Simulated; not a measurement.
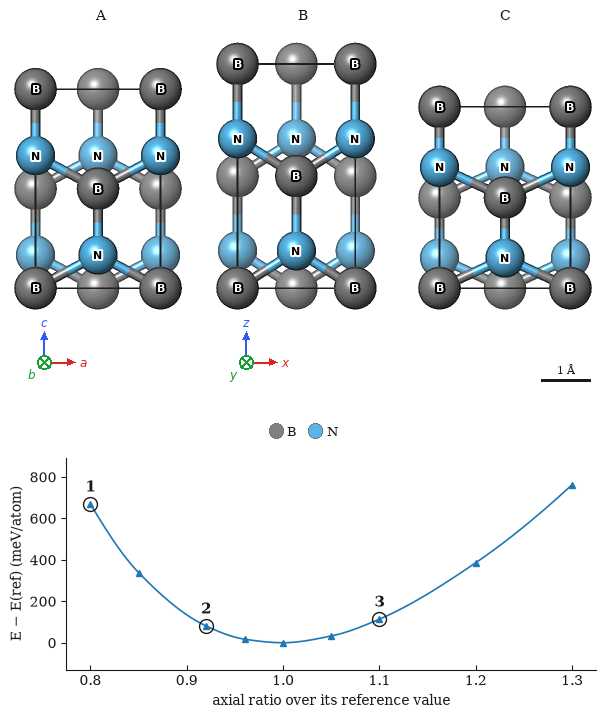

Solid BN (Fmm2): the ratio of the cell's length along z to its lengths across, counted as 1 for the reference, is changed at fixed volume (a c/a path), with the atoms kept at their fractional coordinates. x, y and z are the Cartesian axes of the input. The frames are shuffled; the numbered points of the plot belong to them. A ball-and-stick model of the conventional cell (4 times the calculation's cell), repeated 1 × 1 × 1 with one cell outlined, seen along the b axis. Lengths and directions refer to the drawn axes.

Level of theory: DFT LDA, scalar-relativistic, plane waves, PAW. Settings: plane-wave cutoff 420 eV; k-point mesh 12 × 12 × 12; occupations gaussian; smearing width 0.05 eV; no spin polarisation. Energies (free energies at the smearing named) are counted from the cell as listed in its source, which wasn't relaxed.

> Which frame belongs to which numbered point?

Point 1 is frame C (the relative ratio 0.80, 670 meV/atom); 2 is frame A (the relative ratio 0.92, 81 meV/atom); 3 is frame B (the relative ratio 1.10, 114 meV/atom). Of the computed points the lowest is at the relative ratio 1.00, 0 meV/atom. The end points stand at 670 meV/atom (0.80) and 763 meV/atom (1.30). The unrelaxed reference is under a pressure of −4.2 GPa. The distortion keeps the space group Fmm2. At the relative ratio 1.30 the cell of the drawing goes a 2.503 → 2.294 Å, b 6.991 → 6.405 Å, c 4.332 → 5.160 Å.

Timing: 9 of the runs behind this (LDA single point; inputs of 2 atoms) took 4.2 to 5.5 s of wall time each (median 4.4 s), on one thread (processor not recorded). The program was a development build.
